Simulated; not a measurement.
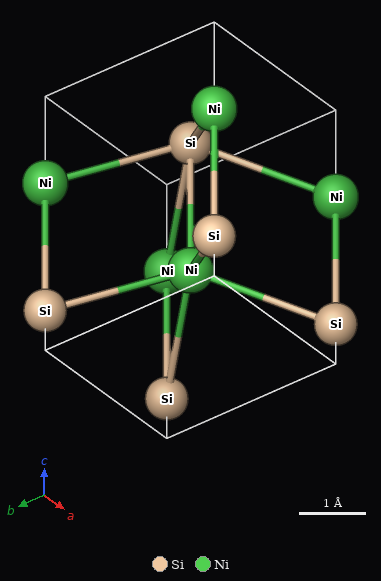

Lattice vibrations of crystalline SiNi, at the zone centre. A ball-and-stick model of the cell of the calculation, seen from a free direction.

Method: DFT PBE, scalar-relativistic, plane waves, PAW.

The input:
```yaml
crystal:
  lattice:
    - [3.0286104789, 0.0, 0.0]
    - [0.0, 3.2832079633, 0.0]
    - [0.0, 0.0, 4.7143288799]
  atoms:
    - { symbol: Si, position: [0.5, 0.5, 0.8430786165] }
    - { symbol: Si, position: [0.0, 0.0, 0.1569213835] }
    - { symbol: Ni, position: [0.5, 0.5, 0.3420589963] }
    - { symbol: Ni, position: [0.0, 0.0, 0.6579410037] }
basis:
  ecutwfc: 420
kpoints:
  mp_grid: { grid: [16, 14, 10] }
hamiltonian:
  xc: pbe
scf:
  occupations: { method: fermi_dirac, width: 0.15 }
output:
  eigenvalues: true
phonons:
  method: dfpt
  eigenvectors: true
```

Command:
```bash
dft run input.yaml --threads 1 --pin off --max-ram 2560MiB --backend cpu --events-out ev --progress --plain --runs-dir out
```

The frequencies depend somewhat on the k-mesh and the smearing.

Which optical modes does it have, at what frequencies, and is it stable there?

The calculation's cell holds 4 atoms, so there are 9 optical modes, in 9 levels. The optical modes span 2B₂g + 2B₃g + B₃u + 2A_g + B₂u + B₁u. No level is unstable.

```json
{"level": "1", "symmetry": "B₂g", "frequency (cm⁻¹)": "174", "activity": "Raman-active"}
{"level": "2", "symmetry": "B₃g", "frequency (cm⁻¹)": "186", "activity": "Raman-active"}
{"level": "3", "symmetry": "B₃u", "frequency (cm⁻¹)": "239", "activity": "infrared-active"}
{"level": "4", "symmetry": "A_g", "frequency (cm⁻¹)": "242", "activity": "Raman-active"}
{"level": "5", "symmetry": "B₂u", "frequency (cm⁻¹)": "257", "activity": "infrared-active"}
{"level": "6", "symmetry": "B₂g", "frequency (cm⁻¹)": "268", "activity": "Raman-active"}
{"level": "7", "symmetry": "B₃g", "frequency (cm⁻¹)": "308", "activity": "Raman-active"}
{"level": "8", "symmetry": "B₁u", "frequency (cm⁻¹)": "368", "activity": "infrared-active"}
{"level": "9", "symmetry": "A_g", "frequency (cm⁻¹)": "400", "activity": "Raman-active"}
```

In this calculation the crystal has no gap, so free carriers would screen its infrared response.

The modes drawn as arrows, 6 of the levels:

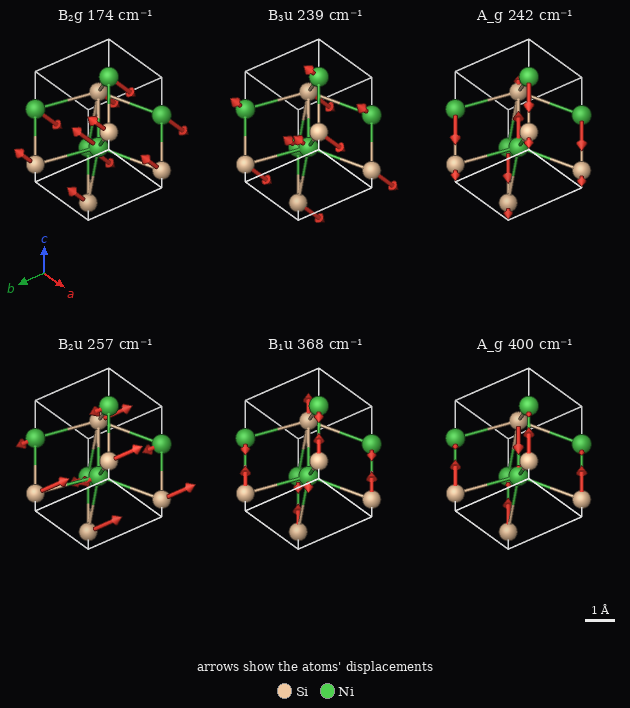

Limits of the set-up: an element that often carries a moment was run without spin polarisation.

Run time: the PBE phonon run behind this took 8.5 min on one thread of Intel Xeon Platinum 8175M (Skylake/Cascade Lake), with a peak memory of 1.9 GiB. The host was shared, and the program was a development build.
